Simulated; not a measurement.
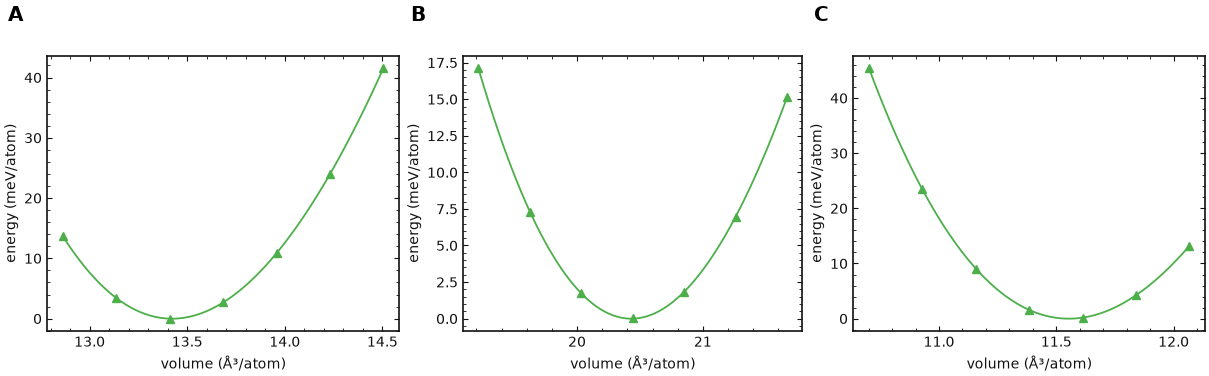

Each panel shows the energy against volume for one of these solids: MnSe, Fm-3m (No. 225); TiCo₃, Pm-3m (No. 221); TiNi, P2_1/m (No. 11).

How it was computed, with an electronic-structure code: plane-wave DFT, collinear spins; energies at scaled volumes of the given cell, shape and fractions fixed, counted from the fit's minimum, third-order Birch-Murnaghan fit. Level: r2SCAN, collinear spin.

Which panel belongs to which solid?

Answer. A is TiNi (energy from 0.01 meV/atom to 41.53 meV/atom, V0 13.42 Å³/atom, B0 174 GPa); B is MnSe (energy from 0.01 meV/atom to 17.12 meV/atom, V0 20.43 Å³/atom, B0 70 GPa); C is TiCo₃ (energy from 0.18 meV/atom to 45.40 meV/atom, V0 11.55 Å³/atom, B0 201 GPa).

For MnSe, limits of the calculation: state may lie high.

For TiCo₃, limits of the calculation: state may lie high.

For TiNi, limits of the calculation: state may lie high; the atomic fractions, and in a volume scan the shape, are frozen while scaling, which makes layered, chain and framework solids too stiff.

Cost: 3 timed runs behind this (r2SCAN equation of state; inputs of 2 to 4 atoms) took 52 s to 9.7 min of wall time each, on 2 threads of Arm Neoverse V2. The hosts were shared, so the times are rough. The program was a development build.
